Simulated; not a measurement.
Geometry relaxation, with input and output: BN (part 1 of 4)

System: BN (14 atoms in the cell).
Method: DFT PBE, scalar-relativistic, plane waves, PAW, spin-polarised.

The structure derives from a Materials Project entry. It belongs to a series of runs on one base structure; here: wire along [0 0 1], 14 atoms a period. Figures and captions count atoms from 1; the log counts them from 0 in places.

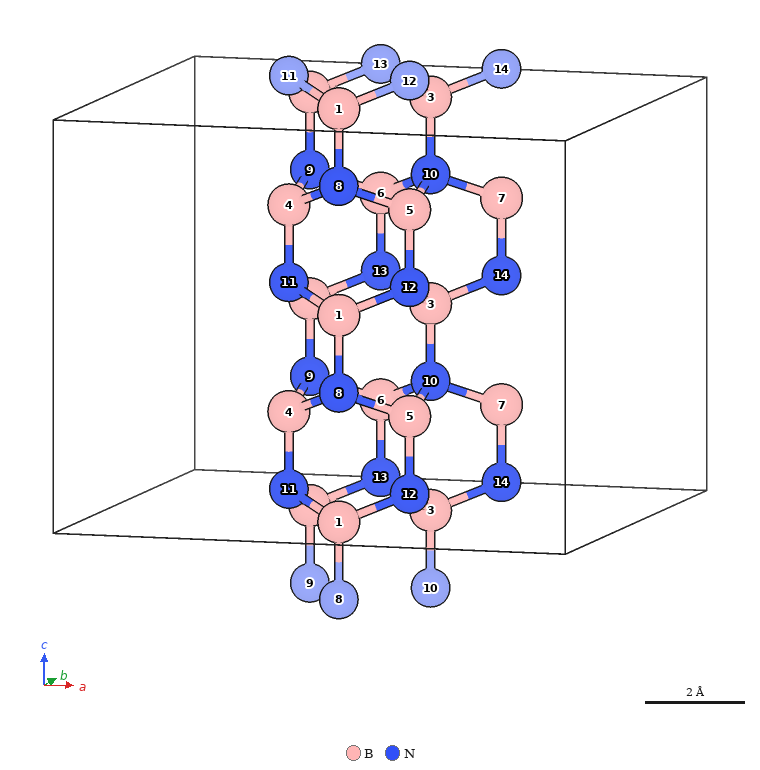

*The starting structure (ball-and-stick view of the 2 repeat of the cell, with the vacuum cut short, seen slightly off an axis; neighbours outside the cell are drawn fainter; atoms are numbered from 1 in the order of the input). An atom can appear more than once, as a periodic image.*

## Summary

- outcome: converged
- electrons treated: 56
- free energy: −3784.1460 eV
- Fermi energy: −3.438 eV
- gap on the k-point mesh: 1.76 eV
- net moment of the cell: 0.00 μB
- integrated absolute moment: 0.00 μB
- final volume: 658.29 Å³
- largest force (length of the vector) at the end: 0.019 eV/Å
- hardware: 4 threads of Intel Xeon @ 2.50GHz (Skylake/Cascade Lake), 189 GiB of memory available, shared host
- wall time: 4.3 min (CPU time 16 min)
- peak memory: 1.2 GiB

## Notes

Warnings of the run: starting moments were lost or changed; the exchange-correlation potential is rough where the density is thin.

## The input
```yaml
crystal:
  lattice:
    - [12.8, 0.0, 0.0]
    - [0.0, 12.2, 0.0]
    - [0.0, 0.0, 4.2245145343]
  atoms:
    - { symbol: B, position: [0.4501058575, 0.3791075815, 0.9998058547], spin: 0.3 }
    - { symbol: B, position: [0.3503175725, 0.5604462093, 0.9998058547], spin: 0.3 }
    - { symbol: B, position: [0.5498941425, 0.5604462093, 0.9998058547], spin: 0.3 }
    - { symbol: B, position: [0.3503175725, 0.4395537907, 0.4998058547], spin: 0.3 }
    - { symbol: B, position: [0.5498941425, 0.4395537907, 0.4998058547], spin: 0.3 }
    - { symbol: B, position: [0.4501058575, 0.6208924185, 0.4998058547], spin: 0.3 }
    - { symbol: B, position: [0.6496824275, 0.6208924185, 0.4998058547], spin: 0.3 }
    - { symbol: "N", position: [0.4501058575, 0.3791075815, 0.6251941453], spin: 0.3 }
    - { symbol: "N", position: [0.3503175725, 0.5604462093, 0.6251941453], spin: 0.3 }
    - { symbol: "N", position: [0.5498941425, 0.5604462093, 0.6251941453], spin: 0.3 }
    - { symbol: "N", position: [0.3503175725, 0.4395537907, 0.1251941453], spin: 0.3 }
    - { symbol: "N", position: [0.5498941425, 0.4395537907, 0.1251941453], spin: 0.3 }
    - { symbol: "N", position: [0.4501058575, 0.6208924185, 0.1251941453], spin: 0.3 }
    - { symbol: "N", position: [0.6496824275, 0.6208924185, 0.1251941453], spin: 0.3 }
basis:
  ecutwfc: 420
kpoints:
  mp_grid: { grid: [1, 1, 8] }
hamiltonian:
  xc: pbe
scf:
  occupations: { method: gaussian, width: 0.05 }
  lower_state_search: "off"
output:
  forces: true
  stress: true
  eigenvalues: true
  populations: true
  write_density: true
  write_potential: true
  elf: true
  volumetric_format: npy
magnetization:
  spin_polarized: true
relax:
  adjacent_minimum: "off"
  f_tol: 0.02
  max_steps: 45
  cell: { fix: [a, b, alpha, beta, gamma], stress_tol: 0.03 }
```

Command:
```bash
dft run input.yaml --threads 4 --pin off --max-ram 11264MiB --backend cpu --events-out ev --progress --plain --runs-dir out
```

## The program's output
```
Engine: dft, x86_64-unknown-linux-gnu
Pseudopotentials: kind: paw
Pseudopotential: B, paw, valence charge 3, recommended cutoff 420 eV (normal), B.paw
Pseudopotential: N, paw, valence charge 5, recommended cutoff 420 eV (normal), N.paw
Functional definition: PBE
  parameter kappa = 0.804
  parameter beta = 0.06672455060314922
  exchange = pbe_x(kappa = kappa, mu = beta*pi^2/3)
  correlation = pbe_c(beta = beta)
Crystal: 14 atoms, lattice volume = 659.700 Å³
Basis set: ecut = 420 eV, 12889 PW (Γ), exchange–correlation on 180×180×60 points (8 copies of the dense FFT grid, shifted against one another)
Bands: 45, of which v1, the nominal top of the filled ones, is band 28 counted from 1 (27 counted from 0)
Symmetry: 1 space group operations
Space group: P1 (ITA 1), of the structure as read, at distance tolerance 8.7e-5 Å
Magnetic group: BNS 1.1 (UNI 1), of the structure as read, at distance tolerance 8.7e-5 Å
k-points: 5 of 8 (time reversal used)
Non-local potential: B, projectors of the file, l = 0: 2, l = 1: 2, l = 2: 1
Non-local potential: N, projectors of the file, l = 0: 2, l = 1: 2, l = 2: 1
PAW form: soft (Blöchl's): semilocal exchange-correlation on the pseudo side does not see the compensation charge
PAW one-centre angular grid: B, 110 points (default); XC on 64 Gauss nodes
PAW one-centre angular grid: N, 110 points (default); XC on 64 Gauss nodes
Initial density: superposition of atomic densities (neutral atoms: chi_scale 0, normalization atom)
Starting moments: Σ|m| = 4.2 μB on 14 of 14 sites
Initial wavefunctions: pseudopotential atomic-orbital guess
Functional: x = pbe(κ = 0.804, μ = 0.2195149727645171), c = pbe(β = 0.06672455060314922)
SCF iter   1: F=—  HF=-3789.612616 eV  |F-HF|=—  |Δ(HF+E_count)|=         —  Δρ=4.33e-2 (↑3.23e-2 ↓4.33e-2)  dr2=4.79e1  dr2_m=6.35e-1  M=0.000 μB ∫|m|=0.128 μB  β_m=0.30  ethr=3.10e-3  ⟨swp⟩=9.7  Hψ=2713  notcnv=0  defer=19
preconditioner: auto → Resta (q_TF=auto, 1.809 Å⁻¹)  ε∞=1.5  [insulator: Δε(μ)=2.682 eV  Ē_g=14.672 eV  σ=0.050 eV  W_gap=1.00  n_scr=62 (ndim 8)  ℏωp=10.8 eV  f_vac=0.707  D(μ)=0.00/eV (n_scr^D=0)  ε∞_Penn≈1.5  vacuum switching on, ρ_ref=1.6e-2 e/Å³]
spin=Collinear: Resta preconditioning applied to the charge; magnetization (m = ρ↑ − ρ↓) channel mixes plain (no charge-response kernel on spin).
SCF iter   2: F=—  HF=-3778.240751 eV  |F-HF|=—  |Δ(HF+E_count)|=    1.14e1  Δρ=1.70e-2 (↑1.48e-2 ↓1.70e-2)  dr2=4.66e0  dr2_m=3.16e-1  M=0.000 μB ∫|m|=0.087 μB  β_m=0.30  ethr=3.10e-3  ⟨swp⟩=3.4  Hψ=1127  notcnv=0  defer=100
SCF iter   3: F=—  HF=-3777.547858 eV  |F-HF|=—  |Δ(HF+E_count)|=   6.93e-1  Δρ=1.07e-2 (↑9.98e-3 ↓1.07e-2)  dr2=1.60e0  dr2_m=1.57e-1  M=0.000 μB ∫|m|=0.067 μB  β_m=0.30  ethr=3.10e-3  ⟨swp⟩=2.0  Hψ=712  notcnv=0  defer=100
SCF iter   4: F=—  HF=-3777.361002 eV  |F-HF|=—  |Δ(HF+E_count)|=   1.87e-1  Δρ=6.97e-3 (↑6.97e-3 ↓6.37e-3)  dr2=4.89e-1  dr2_m=7.84e-2  M=0.000 μB ∫|m|=0.053 μB  β_m=0.30  ethr=2.86e-3  ⟨swp⟩=2.0  Hψ=538  notcnv=0  defer=100
SCF iter   5: F=—  HF=-3777.319512 eV  |F-HF|=—  |Δ(HF+E_count)|=   4.15e-2  Δρ=2.97e-3 (↑2.64e-3 ↓2.97e-3)  dr2=4.98e-2  dr2_m=3.86e-2  M=0.000 μB ∫|m|=0.041 μB  β_m=0.30  ethr=8.73e-4  ⟨swp⟩=2.8  Hψ=772  notcnv=0  defer=100
SCF iter   6: F=—  HF=-3777.333613 eV  |F-HF|=—  |Δ(HF+E_count)|=   1.41e-2  Δρ=2.31e-3 (↑2.31e-3 ↓1.55e-3)  dr2=2.35e-2  dr2_m=1.92e-2  M=0.000 μB ∫|m|=0.031 μB  β_m=0.30  ethr=8.89e-5  ⟨swp⟩=2.0  Hψ=639  notcnv=0  defer=100
Mixer restart at iter 6: flushing history
spin-set hold released at iteration 6 (site moments contracting): the magnetisation degrees of freedom join the quasi-Newton model from the next iteration; the mixer history was flushed
SCF iter   7: F=—  HF=-3777.338197 eV  |F-HF|=—  |Δ(HF+E_count)|=   4.58e-3  Δρ=1.34e-3 (↑1.32e-3 ↓1.34e-3)  dr2=5.81e-3  dr2_m=9.61e-3  M=0.000 μB ∫|m|=0.024 μB  β_m=0.34  ethr=4.19e-5  ⟨swp⟩=2.0  Hψ=591  notcnv=0  defer=100
SCF iter   8: F=—  HF=-3777.341964 eV  |F-HF|=—  |Δ(HF+E_count)|=   3.77e-3  Δρ=9.85e-4 (↑9.85e-4 ↓8.07e-4)  dr2=3.31e-3  dr2_m=4.31e-3  M=0.000 μB ∫|m|=0.018 μB  β_m=0.42  ethr=1.04e-5  ⟨swp⟩=2.0  Hψ=566  notcnv=0  defer=100
SCF iter   9: F=—  HF=-3777.345017 eV  |F-HF|=—  |Δ(HF+E_count)|=   3.05e-3  Δρ=2.41e-4 (↑2.41e-4 ↓2.13e-4)  dr2=9.63e-4  dr2_m=1.39e-4  M=0.000 μB ∫|m|=0.007 μB  β_m=0.37  ethr=5.91e-6  ⟨swp⟩=2.0  Hψ=616  notcnv=0  defer=100
SCF iter  10: F=—  HF=-3777.344964 eV  |F-HF|=—  |Δ(HF+E_count)|=   5.25e-5  Δρ=4.23e-5 (↑3.73e-5 ↓4.23e-5)  dr2=1.84e-5  dr2_m=5.81e-6  M=0.000 μB ∫|m|=0.004 μB  β_m=0.46  ethr=1.72e-6  ⟨swp⟩=2.2  Hψ=548  notcnv=0  defer=100
SCF iter  11: F=—  HF=-3777.345053 eV  |F-HF|=—  |Δ(HF+E_count)|=   8.93e-5  Δρ=2.04e-5 (↑1.75e-5 ↓2.04e-5)  dr2=4.52e-6  dr2_m=1.28e-6  M=0.000 μB ∫|m|=0.003 μB  β_m=0.47  ethr=3.29e-8  ⟨swp⟩=2.0  Hψ=658  notcnv=0  defer=100
SCF iter  12: F=—  HF=-3777.345055 eV  |F-HF|=—  |Δ(HF+E_count)|=   1.30e-6  Δρ=9.07e-6 (↑9.07e-6 ↓8.26e-6)  dr2=3.39e-7  dr2_m=3.86e-7  M=0.000 μB ∫|m|=0.002 μB  β_m=0.54  ethr=8.07e-9  ⟨swp⟩=2.2  Hψ=611  notcnv=0  defer=100
iter 13 did not close the SCF: its close was put off for a magnetic moment that had not settled (scf_convergence_deferred on its scf_iter line)
SCF iter  13: F=-3777.345055 eV  HF=-3777.345055 eV  |F-HF|=6.78e-8  |Δ(HF+E_count)|=   7.02e-7  Δρ=4.21e-6 (↑4.19e-6 ↓4.21e-6)  dr2=8.02e-8  dr2_m=9.81e-8  M=0.000 μB ∫|m|=0.002 μB  β_m=0.60  ethr=1.79e-10  ⟨swp⟩=34.8  Hψ=5340  notcnv=0
iter 14 did not close the SCF: its close was put off for a magnetic moment that had not settled (scf_convergence_deferred on its scf_iter line)
SCF iter  14: F=-3777.345056 eV  HF=-3777.345056 eV  |F-HF|=1.51e-8  |Δ(HF+E_count)|=   1.59e-7  Δρ=2.47e-6 (↑2.47e-6 ↓2.18e-6)  dr2=1.98e-8  dr2_m=3.07e-8  M=0.000 μB ∫|m|=0.001 μB  β_m=0.68  ethr=1.43e-10  ⟨swp⟩=7.9  Hψ=2928  notcnv=0
iter 15 did not close the SCF: its close was put off for a magnetic moment that had not settled (scf_convergence_deferred on its scf_iter line)
SCF iter  15: F=-3777.345056 eV  HF=-3777.345056 eV  |F-HF|=1.12e-8  |Δ(HF+E_count)|=   4.96e-8  Δρ=1.57e-6 (↑1.47e-6 ↓1.57e-6)  dr2=4.81e-9  dr2_m=1.33e-8  M=0.000 μB ∫|m|=0.001 μB  β_m=0.84  ethr=3.54e-11  ⟨swp⟩=7.4  Hψ=2538  notcnv=0
iter 16 did not close the SCF: its close was put off for a magnetic moment that had not settled (scf_convergence_deferred on its scf_iter line)
SCF iter  16: F=-3777.345056 eV  HF=-3777.345056 eV  |F-HF|=9.31e-9  |Δ(HF+E_count)|=   3.74e-8  Δρ=1.29e-6 (↑1.29e-6 ↓1.13e-6)  dr2=1.79e-8  dr2_m=5.32e-9  M=0.000 μB ∫|m|=0.001 μB  β_m=0.81  ethr=8.58e-12  ⟨swp⟩=5.9  Hψ=2490  notcnv=0
iter 17 did not close the SCF: its close was put off for a magnetic moment that had not settled (scf_convergence_deferred on its scf_iter line)
SCF iter  17: F=-3777.345056 eV  HF=-3777.345056 eV  |F-HF|=6.12e-9  |Δ(HF+E_count)|=   1.55e-8  Δρ=9.22e-7 (↑9.22e-7 ↓6.48e-7)  dr2=1.03e-8  dr2_m=2.01e-9  M=0.000 μB ∫|m|=0.000 μB  β_m=0.73  ethr=8.58e-12  ⟨swp⟩=5.9  Hψ=2484  notcnv=0
iter 18 did not close the SCF: its close was put off for a magnetic moment that had not settled (scf_convergence_deferred on its scf_iter line)
SCF iter  18: F=-3777.345056 eV  HF=-3777.345056 eV  |F-HF|=6.80e-9  |Δ(HF+E_count)|=   6.55e-9  Δρ=8.57e-7 (↑3.43e-7 ↓8.57e-7)  dr2=9.76e-9  dr2_m=1.10e-9  M=0.000 μB ∫|m|=0.000 μB  β_m=0.60  ethr=8.58e-12  ⟨swp⟩=6.0  Hψ=2427  notcnv=0
iter 19 did not close the SCF: its close was put off for a magnetic moment that had not settled (scf_convergence_deferred on its scf_iter line)
SCF iter  19: F=-3777.345056 eV  HF=-3777.345056 eV  |F-HF|=1.11e-9  |Δ(HF+E_count)|=   1.06e-9  Δρ=4.21e-7 (↑4.21e-7 ↓3.41e-7)  dr2=1.96e-10  dr2_m=8.53e-10  M=0.000 μB ∫|m|=0.000 μB  β_m=0.80  ethr=8.58e-12  ⟨swp⟩=5.8  Hψ=2252  notcnv=0
iter 20 did not close the SCF: its close was put off for a magnetic moment that had not settled (scf_convergence_deferred on its scf_iter line)
SCF iter  20: F=-3777.345056 eV  HF=-3777.345056 eV  |F-HF|=4.59e-10  |Δ(HF+E_count)|=   2.12e-9  Δρ=3.35e-7 (↑2.90e-7 ↓3.35e-7)  dr2=2.89e-10  dr2_m=5.46e-10  M=0.000 μB ∫|m|=0.000 μB  β_m=0.90  ethr=1.00e-12  ⟨swp⟩=5.0  Hψ=2170  notcnv=0
iter 21 did not close the SCF: its close was put off for a magnetic moment that had not settled (scf_convergence_deferred on its scf_iter line)
SCF iter  21: F=-3777.345056 eV  HF=-3777.345056 eV  |F-HF|=8.12e-10  |Δ(HF+E_count)|=   2.27e-9  Δρ=2.76e-7 (↑2.76e-7 ↓2.69e-7)  dr2=1.22e-9  dr2_m=2.27e-10  M=0.000 μB ∫|m|=0.000 μB  β_m=0.83  ethr=1.00e-12  ⟨swp⟩=5.1  Hψ=2192  notcnv=0
SCF iter  22: F=-3777.345056 eV  HF=-3777.345056 eV  |F-HF|=7.91e-10  |Δ(HF+E_count)|=  9.42e-10  Δρ=1.73e-7 (↑1.45e-7 ↓1.73e-7)  dr2=9.20e-10  dr2_m=4.36e-11  M=0.000 μB ∫|m|=0.000 μB  ethr=1.00e-12  ⟨swp⟩=5.1  Hψ=2250  notcnv=0
WARN: the starting moments were not kept: the SCF closed with an absolute magnetisation of 2.1e-5 μB, where they sum to 4.2 μB in size (14 sites). That is at most 0.1 of that sum. Measured as dr2_m measures the in/out step, that magnetisation stands 4.5e-11 eV from none, at or under the dr2_threshold of 1.0e-7 eV: it is no larger than a step whose dr2_m would equal this threshold. The system may hold no moment; this SCF shows only that its start led to no more than that. To try another start: raise the starting moments (crystal.atoms[].spin, magnetization.per_species, magnetization.initial_magnetization, or on a non-collinear deck that types none of these the spinor_matrix: blocks that start its atoms; where the total moment is fixed, keep their sum and leave initial_magnetization as it is; typed ones take the place of any that the run laid by itself, positive ones on a crystal's lanthanoids without a Hubbard term where scf.initial_density.shell_occupations: [] is typed) or, if the notice of its spin-set hold's release reads "site moments contracting" or "site moments show no strong build", lengthen the hold (scf.mixing.spin_hold: { on: { confirm: 4 } }). Each may lead to a state that holds a moment. A second SCF, from the converged charge density, with the starting moments and any scf.initial_density.shell_occupations laid on it anew, would have followed, and was not run: the deck does not ask for one (magnetization.retry_lost_moments is false, the default). To let it run, set magnetization.retry_lost_moments: true and run the deck again, where that key's refused combinations let it; where memory then withholds it, that run's warning says so.
SCF 1 converged in 22 iterations: F = -3777.345056 eV  dr2 = 9.20e-10
  greatest PAW one-centre occupation: 0.791 electrons in one spin orbital (limit 2), on the N atom at site 9 (counted from 0), in its partial waves of l = 0
relax step   1: F+E_penalty+E_count = -3777.34505562 eV  Δ(F+E_penalty+E_count) = +0.000e0 eV  max|allowed force component| = 6.296e0 eV/Å  Δτ_max = 0.0000 Å  P = -5.263 GPa  Ω = 659.700 Å³  fix = [a, b, alpha, beta, gamma]  reactions: a -3.523, b -2.790 GPa; alpha +0.132, beta +0.228, gamma +0.635 GPa/rad  (22 SCF iters, dr2 threshold 1.00e-7 eV, accepted)
Crystal: 14 atoms, lattice volume = 654.490 Å³
Basis set: ecut = 420 eV, 12781 PW (Γ), exchange–correlation on 180×180×60 points (8 copies of the dense FFT grid, shifted against one another)
Initial density: handed on by an earlier stage of this run
Starting moments: Σ|m| = 4.2 μB on 14 of 14 sites; this step starts from the density that it was given
Initial wavefunctions: those handed on with the density
iter 1 solved again at ethr=1.95e-3 eV; its pass at ethr=3.10e-3 eV (dr2=1.09e0 eV) is discarded
```
